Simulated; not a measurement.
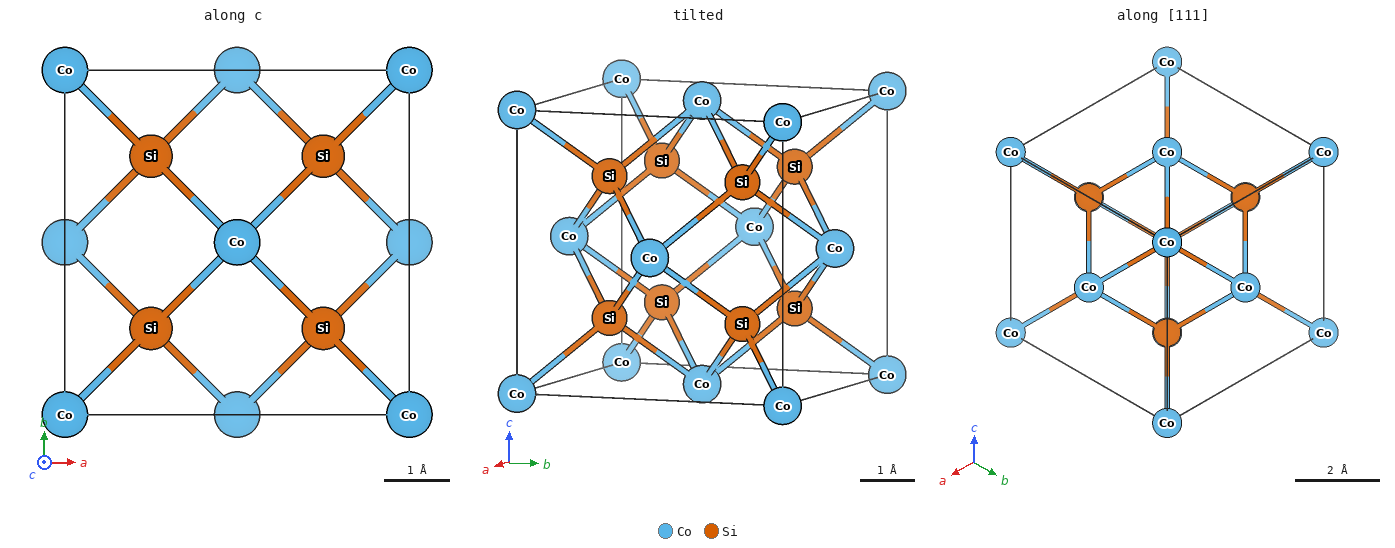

A ball-and-stick rendering, viewed along the c axis, slightly off an axis and along [111]. The lines enclose the conventional unit cell; boundary atoms appear with their images.

Unit-cell dimensions: a = 5.313 Å, b = 5.313 Å, c = 5.313 Å, α = 90.00°, β = 90.00°, γ = 90.00°.

Question: Read off the composition.

Answer: CoSi2. The cell holds 4 Co, 8 Si, counting shared atoms by their share.

Question: What are the crystal system and the lattice centring?

Answer: Face-centred cubic.

Question: Which space group does it belong to?

Answer: Fm-3m (No. 225), with Co on 4a and Si on 8c.

Question: Describe the bonded network.

Answer: The bonds build a three-dimensional framework.

The structure comes from a structure as deposited in the Crystallography Open Database. Earlier steps of the study, as a rule a relaxation of our own, may have changed the cell and positions, so they can lie some per cent off the listed ones. A calculation with the program used it as input.

Time and hardware: the PBEsol single point behind this (9 atoms in its input) took 18 s on 2 threads of Arm Neoverse V1, with a peak memory of 0.66 GiB. The host was shared with other jobs. The program was a development build.
